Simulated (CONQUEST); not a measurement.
Single-point calculation at one volume of an equation of state of CdTe

System: CdTe (P6₃mc, 8 atoms in the cell).
Method: Kohn-Sham DFT of a periodic cell, PBEsol, PseudoDojo NC PBEsol, no spin polarisation (CONQUEST 1.3).

The structure derives from a Materials Project entry. It belongs to a series of runs on one base structure; here: volume scaled by 1.06.

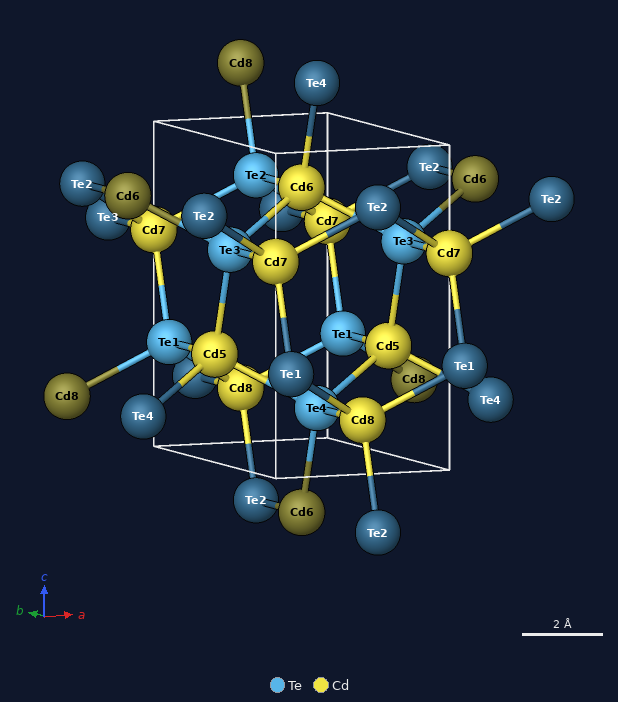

Figure 1. The structure as given in the input (ball-and-stick view of the cell of the calculation, seen slightly off an axis; neighbours outside the cell are drawn fainter; atoms are numbered from 1 in the order of the input). An atom can appear more than once, as a periodic image. Near neighbours in the periodic cell (some may lie outside the picture): Te has 4 Cd at 2.90 Å; Cd has 4 Te at 2.90 Å.

### The input
```
IO.Title CdTe
IO.Coordinates coords.dat
IO.FractionalAtomicCoords T
IO.Iprint 2
IO.Iprint_init 1
General.NumberOfSpecies 2
General.PseudopotentialType hamann
AtomMove.TypeOfRun static
AtomMove.FullStress T
Grid.PointsAlongX 48
Grid.PointsAlongY 72
Grid.PointsAlongZ 80
DM.SolutionMethod diagon
Diag.MPMesh T
Diag.GammaCentred T
Diag.MPMeshX 6
Diag.MPMeshY 4
Diag.MPMeshZ 4
Diag.kT 0.00183747
minE.SCTolerance 1e-6
SC.MaxIters 100
IO.AtomChargeOutput T
%block ChemicalSpeciesLabel
1 127.600 Te
2 112.410 Cd
%endblock
```

Run as:
```bash
OMP_NUM_THREADS=1 Conquest
```

### What the program printed
```
Simulation cell dimensions:     8.9273 a0 x    14.6483 a0 x    15.4626 a0

      Atomic coordinates (a0)
         Atom         X         Y         Z  Species
            1    0.0000   12.8119    5.1542        1
            2    4.4637   12.8119   12.8855        1
            3    0.0000    5.4878   10.3084        1
            4    4.4637    5.4878    2.5771        1
            5    0.0000    7.3295    5.1542        2
            6    4.4637    7.3295   12.8855        2
            7    0.0000    0.0053   10.3084        2
            8    4.4637    0.0053    2.5771        2

         Monkhorst-Pack mesh:   6 x   4 x   4 gamma-centred
        This calculation includes non-local pseudopotentials,
         with a maximum core radius of      6.86982683

    Job title: CdTe
    Job to be run: static calculation

    Ground state search:
      Support functions represented with PAO basis
      1:1 PAO to SF mapping
      Non-spin-polarised electrons
      Solving for the K matrix using diagonalisation
      Using Fermi-Dirac smearing

    Integration grid size:     48 x   72 x   80

    Integration grid spacing:  0.186 a0 x 0.203 a0 x 0.193 a0

    Number of species:  2
    --------------------------------------------------------
    |   #  mass (au)  Charge (e)  SF Rad (a0)  NSF  Label  |
    --------------------------------------------------------
    |   1    127.600      16.000        7.121   18  Te     |
    |   2    112.410      20.000        6.917   19  Cd     |
    --------------------------------------------------------
          SCF tolerance:                 0.00000100
          SCF iterations:               100

    LibXC version:  6. 2. 2
    Using the GGA functional Perdew, Burke & Ernzerhof SOL
    Using the GGA functional Perdew, Burke & Ernzerhof SOL

           radial cut-off to be used is taken to be max PAO cut-off radius for this species:    6.869827

           greatest ang. mom. for making density from PAOs:  2

           radial cut-off to be used is taken to be max PAO cut-off radius for this species:    6.684721

           greatest ang. mom. for making density from PAOs:  2
    Minimum blocs/proc is     4320. Maximum blocs/proc is     4320
    set_atom_dens: In set_atomic_density, electrons :     144.000000000000
 matrix_size & matrix_size_padH =          148         148

    Screened ion int: energy:    -893.721349399221 Ha

    new_SC_potl: Starting.  Tolerance:  0.10000E-05

    PulayMixSC: Starting Pulay mixing, A_up =  0.500 A_dn =  0.500
    PulayMixSC: Spin non-polarised calculation.
          Harris-Foulkes Energy            :     -1119.608212464872850 Ha
          (TS=0 as O(N) or entropic contribution is negligible)
          DFT Total Energy                 :     -1119.509888493900235 Ha
          Total number of electrons        :       143.999999999995055
    PulayMixSC: Pulay iteration     1 residual:              0.77566E-03
          Harris-Foulkes Energy            :     -1119.565411180610681 Ha
          GroundState Energy (E-(1/2)TS)   :     -1119.565413230983040 Ha
          Free Energy (E-TS)               :     -1119.565415281355399 Ha
          DFT Total Energy                 :     -1119.561035616512754 Ha
          Total number of electrons        :       144.000073390991389
    PulayMixSC: Pulay iteration     2 residual:              0.31444E-03
          Harris-Foulkes Energy            :     -1119.563264530092511 Ha
          GroundState Energy (E-(1/2)TS)   :     -1119.563265630506976 Ha
          Free Energy (E-TS)               :     -1119.563266730921441 Ha
          DFT Total Energy                 :     -1119.562948799993819 Ha
          Total number of electrons        :       144.000105896966943
    PulayMixSC: Pulay iteration     3 residual:              0.14036E-03
          Harris-Foulkes Energy            :     -1119.563007279565909 Ha
          GroundState Energy (E-(1/2)TS)   :     -1119.563008604374545 Ha
          Free Energy (E-TS)               :     -1119.563009929183181 Ha
          DFT Total Energy                 :     -1119.563001888018789 Ha
          Total number of electrons        :       144.000144474515480
    PulayMixSC: Pulay iteration     4 residual:              0.14674E-04
          Harris-Foulkes Energy            :     -1119.563004280554651 Ha
          GroundState Energy (E-(1/2)TS)   :     -1119.563005582430833 Ha
          Free Energy (E-TS)               :     -1119.563006884306787 Ha
          DFT Total Energy                 :     -1119.563004030345837 Ha
          Total number of electrons        :       144.000145935934171
    PulayMixSC: Pulay iteration     5 residual:              0.42592E-05
          Harris-Foulkes Energy            :     -1119.563003948191636 Ha
          GroundState Energy (E-(1/2)TS)   :     -1119.563005244827309 Ha
          Free Energy (E-TS)               :     -1119.563006541462983 Ha
          DFT Total Energy                 :     -1119.563003943477952 Ha
          Total number of electrons        :       144.000148530273322
    PulayMixSC: Pulay iteration     6 residual:              0.30809E-06
    PulayMixSC: Reached SCF tolerance of  0.30809E-06 after      6 iterations
      | Number of electrons      =       144.000149
      |* band energy as 2Tr[K.H] =      -180.583540734312720 Ha
      |  screened ion-ion energy =      -893.721349399220912 Ha
      |  Ha correction           =         4.432337547427025 Ha
      |  XC correction           =       -49.690460540568317 Ha
      | GS Energy as E-(1/2)TS   =     -1119.563005244827309 Ha
      | Free Energy as E-TS      =     -1119.563006541462983 Ha
      |* Harris-Foulkes energy   =     -1119.563003948191636 Ha
      |* DFT total energy        =     -1119.563003943477952 Ha
      |  estimated accuracy      =        -0.000000004713684 Ha

    force: Forces on atoms (Ha/a0)
    force:  Atom   X              Y              Z
    force:     1  -0.0000000000   0.0002188030  -0.0001097637
    force:     2   0.0000000000   0.0002188030  -0.0001097637
    force:     3  -0.0000000000   0.0002188030   0.0001097637
    force:     4   0.0000000000   0.0002188030   0.0001097637
    force:     5  -0.0000000000  -0.0000109851  -0.0000433349
    force:     6   0.0000000000  -0.0000109851  -0.0000433349
    force:     7  -0.0000000000  -0.0000109851   0.0000433349
    force:     8   0.0000000000  -0.0000109851   0.0000433349

    force: Maximum force :        0.00021880(Ha/a0) on atom         2 in y direction
    force: Force Residual:        0.00017596 Ha/a0
    force: Total stress:          2.61879397     0.00000000     0.00000000 GPa
                             0.00000000     2.71570338    -0.00000000
                             0.00000000    -0.00000000     2.61929913
    force: Average pressure:     -2.65126549 GPa

    force: Finished force
    get_E_and_F: Change in energy during last step of electronic optimisation:  0.33236E-06

    BIBLIOGRAPHY: Please consider citing the following references in the conquest.bib file

    CONQUEST:         Bowler2002pt, Miyazaki2004, Nakata2020
    Basis:            Bowler2019
    DM:               Bowler:2006xr
    Pseudopotentials: Hamann2013, Bowler2019
    XC references from LibXC:
```

### File coords.dat
```
    8.9273281286     0.0000000000     0.0000000000
    0.0000000000    14.6482826029     0.0000000000
    0.0000000000     0.0000000000    15.4625858951
8
  0.0000000000   0.8746354400   0.3333333330 1 T T T
  0.5000000000   0.8746354400   0.8333333330 1 T T T
  0.0000000000   0.3746354400   0.6666666670 1 T T T
  0.5000000000   0.3746354400   0.1666666670 1 T T T
  0.0000000000   0.5003645600   0.3333333330 2 T T T
  0.5000000000   0.5003645600   0.8333333330 2 T T T
  0.0000000000   0.0003645600   0.6666666670 2 T T T
  0.5000000000   0.0003645600   0.1666666670 2 T T T
```

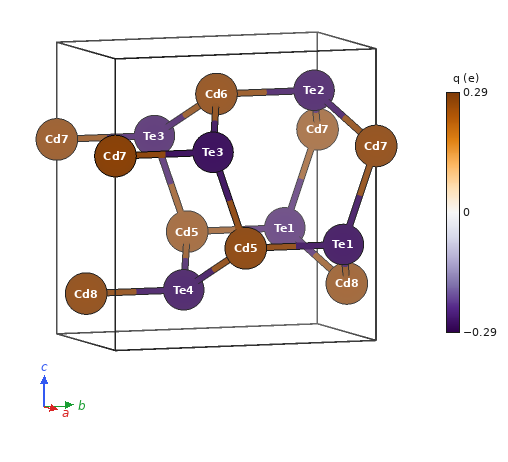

Figure 2. Mulliken charges, as the colour of each atom (ball-and-stick view of the cell of the calculation, seen slightly off an axis; atoms are numbered from 1 in the order of the input). By element: Te −0.27 and Cd +0.27 e.

### Summary

| quantity | value |
| --- | --- |
| outcome | converged |
| space group (tolerance 0.01 Å) | P6₃mc (186) |
| electrons treated | 144 |
| free energy | −30464.8614 eV |
| gap on the k-point mesh | 0.59 eV |
| pressure | −2.65 GPa |
| largest force (length of the vector) | 0.013 eV/Å |
| hardware | 1 thread of Intel Xeon (Granite Rapids), 32 GiB of memory available, shared host |
| wall time | 47 s |
| peak memory | 1.2 GiB |
